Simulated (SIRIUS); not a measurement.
# Energy of Sn along an even scaling of the cell

System: Sn (I4₁/amd, 2 atoms in the cell).
Method: Kohn-Sham DFT of a periodic cell, PBEsol, dojo-sr-pbesol-0.4.1-standard, no spin polarisation (SIRIUS 7.12.0).

The 7 runs differ only in the geometry, by an even scaling of the cell at fixed fractional positions. The structure derives from a Materials Project entry.

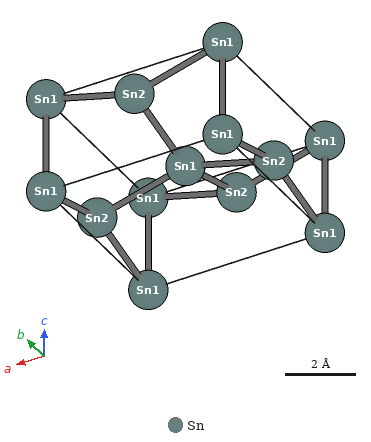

Figure 1. The structure of run 4 (ball-and-stick view of the cell 2 times as large as that of the calculation, set on its symmetry axes, seen at an oblique angle; atoms are numbered from 1 in the order of the input). An atom can appear more than once, as a periodic image.

**Input of run 4**
```
{
  "control": {
    "processing_unit": "cpu",
    "verbosity": 2,
    "num_bands_to_print": 22,
    "print_forces": true,
    "print_stress": true
  },
  "parameters": {
    "electronic_structure_method": "pseudopotential",
    "xc_functionals": ["XC_GGA_X_PBE_SOL", "XC_GGA_C_PBE_SOL"],
    "gk_cutoff": 8.5,
    "pw_cutoff": 17.0,
    "ngridk": [9, 9, 9],
    "shiftk": [0, 0, 0],
    "smearing": "fermi_dirac",
    "smearing_width": 0.0018374661,
    "num_bands": 22,
    "num_mag_dims": 0,
    "num_dft_iter": 100,
    "energy_tol": 1e-08,
    "density_tol": 1e-06
  },
  "iterative_solver": {
    "type": "davidson",
    "min_tolerance": 1e-10
  },
  "mixer": {
    "type": "anderson",
    "beta": 0.7,
    "max_history": 8
  },
  "settings": {
    "tol_ne": 1e-10,
    "pseudo_grid_cutoff": 6.5
  },
  "unit_cell": {
    "lattice_vectors": [
      [-0.659970943763, 0.659970943763, 0.358994020532],
      [0.659970943763, -0.659970943763, 0.358994020532],
      [0.659970943763, 0.659970943763, -0.358994020532]
    ],
    "lattice_vectors_scale": 8.4186437008,
    "atom_coordinate_units": "lattice",
    "atom_types": ["Sn"],
    "atom_files": {
      "Sn": "Sn.json"
    },
    "atoms": {
      "Sn": [
        [0.0, 0.0, 0.0],
        [0.75, 0.25, 0.5]
      ]
    }
  }
}
```

Command:
```bash
upf_to_json Sn.upf
OMP_NUM_THREADS=4 sirius.scf --input=sirius.json --output=out.json --task=0
```

Lattice vectors (Å) and fractional positions of run 4:
```
  -2.940140    2.940140    1.599302
   2.940140   -2.940140    1.599302
   2.940140    2.940140   -1.599302
Sn  0.000000  0.000000  0.000000
Sn  0.750000  0.250000  0.500000
```

Run 6 has the same physical settings and fractional positions; its lattice vectors (Å) are:
```
  -2.978831    2.978831    1.620348
   2.978831   -2.978831    1.620348
   2.978831    2.978831   -1.620348
```

**Results, with one run withheld**

| run | volume per atom (Å³) | free energy per atom, from the lowest run given (meV) | pressure (GPa) |
| --- | --- | --- | --- |
| 1 | 25.991 | 6.36 | 2.21 |
| 2 | 26.544 | 1.02 | 0.88 |
| 3 | 27.097 | 0.00 | −0.30 |
| 4 | 27.650 | 2.83 | −1.35 |
| 5 | 28.203 | 9.09 | −2.29 |
| 6 | 28.756 | ? | ? |
| 7 | 29.309 | 30.44 | −3.86 |

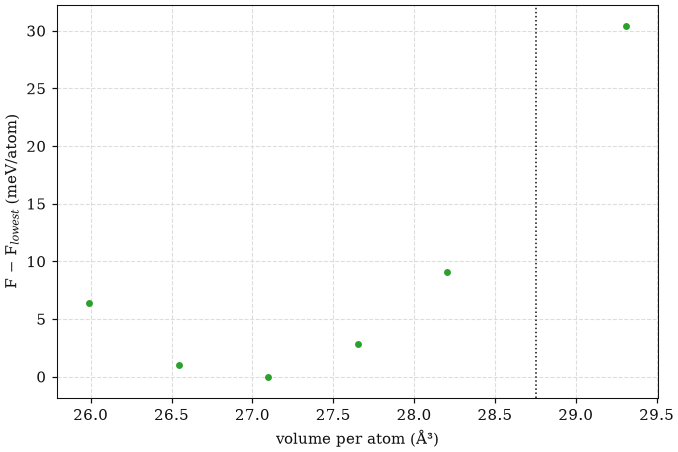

Figure 2. Free energy per atom of the runs given; the dotted line marks run 6.

Estimate the energy of run 6 from the others.

A cubic polynomial in V^(−2/3) (the Birch–Murnaghan form), fitted to the 6 runs given, misses them by under 0.01 meV per atom. With x = V^(−2/3) − 0.10995 Å⁻², it reads F = 1.2646 − 2171.1 x + 8.4595e+05 x² + 2.4601e+06 x³ (meV per atom). At run 6 it gives 18.40 meV per atom, and the run itself gives 18.41. The slope of the fit gives a pressure −dF/dV of −3.11 GPa there, and the run prints −3.12 GPa. The fit has its minimum at 26.958 Å³ per atom, where V d²F/dV² gives 55.9 GPa. Cell shape and fractional positions are held, so this is the stiffness under even scaling; the relaxed bulk modulus wasn't computed.

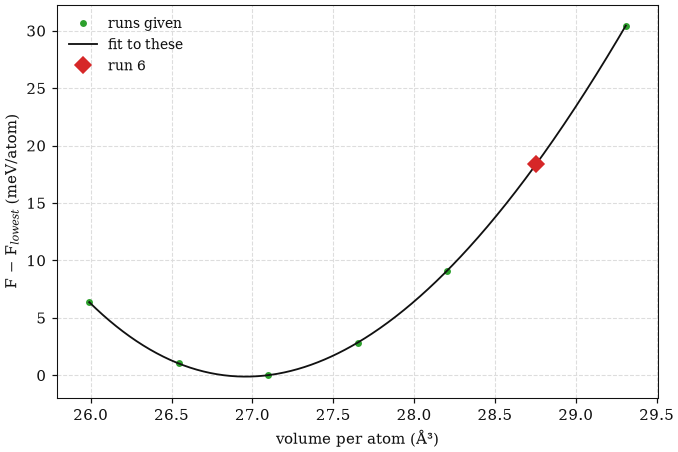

Figure 3. The fit and the withheld run.

**Some lines of the output (run 6)**
```
[...]
[find] Efermi                         :       0.36831961
[find] Total energy                   :    -157.25950504 (Ha),    -314.51901008 (Ry)
[find] Free energy (E-TS)             :    -157.25977188 (Ha),    -314.51954376 (Ry)
[find] Efermi                         :       0.36832114
[find] Total energy                   :    -157.25950515 (Ha),    -314.51901030 (Ry)
[find] Free energy (E-TS)             :    -157.25977199 (Ha),    -314.51954398 (Ry)
[find] Efermi                         :       0.36832354
[find] Total energy                   :    -157.25950517 (Ha),    -314.51901034 (Ry)
[find] Free energy (E-TS)             :    -157.25977201 (Ha),    -314.51954402 (Ry)
[find] Efermi                         :       0.36832320
[find] Total energy                   :    -157.25950518 (Ha),    -314.51901035 (Ry)
[find] Free energy (E-TS)             :    -157.25977201 (Ha),    -314.51954403 (Ry)
[find] Efermi                         :       0.36832358
[find] Efermi                         :       0.36832349
```

Time and hardware: 7 timed runs behind this (PBEsol single point; inputs of 2 atoms) took 37 to 52 s of wall time each (median 41 s), on 4 threads of Intel Xeon 6975P-C (Granite Rapids). The hosts were shared, so the times are rough.
